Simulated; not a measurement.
Read the following structure.

```
Ti Al
1.0
     3.97973    0.00000    0.00000
     0.00000    3.97973    0.00000
     0.00000    0.00000    4.13892
Ti Al
1 3
Direct
  0.00000 0.00000 0.00000
  0.50000 0.50000 0.00000
  0.50000 0.00000 0.50000
  0.00000 0.50000 0.50000
```

Q: Describe what this structure looks like.

A: Its composition is TiAl$_{3}$. It is primitive tetragonal, space group P4/mmm (No. 123). Atoms per cell: 4 (1 Ti, 3 Al). Ti is coordinated by twelve Al in a cuboctahedral arrangement at 2.81 to 2.87 Å. Around each Al lie eight Al and four Ti in a cuboctahedral arrangement (2.81 to 2.87 Å to Al, 2.81 to 2.87 Å to Ti). The bonds build a three-dimensional framework.

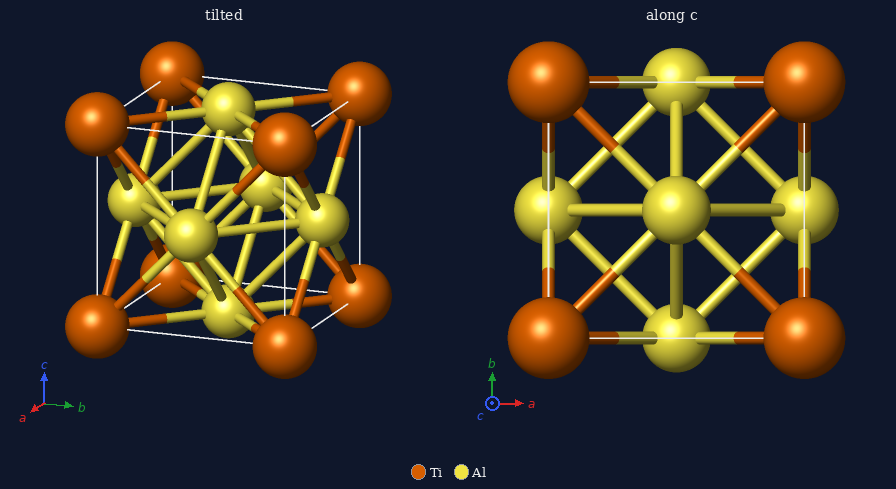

Crystal structure, ball-and-stick style, seen slightly off an axis and along the c axis. The lines enclose the conventional unit cell; boundary atoms appear with their images.

Provenance: a structure listed in the Materials Project. Later steps of the study changed the cell or its atoms. A calculation with the program used it as input.

Time and hardware: the PBE single point behind this (4 atoms in its input) took 7.9 s (wall time) on one thread of AMD EPYC 9B14 (Zen 4), with a peak memory of 0.56 GiB. The host was shared, and the program was a development build.
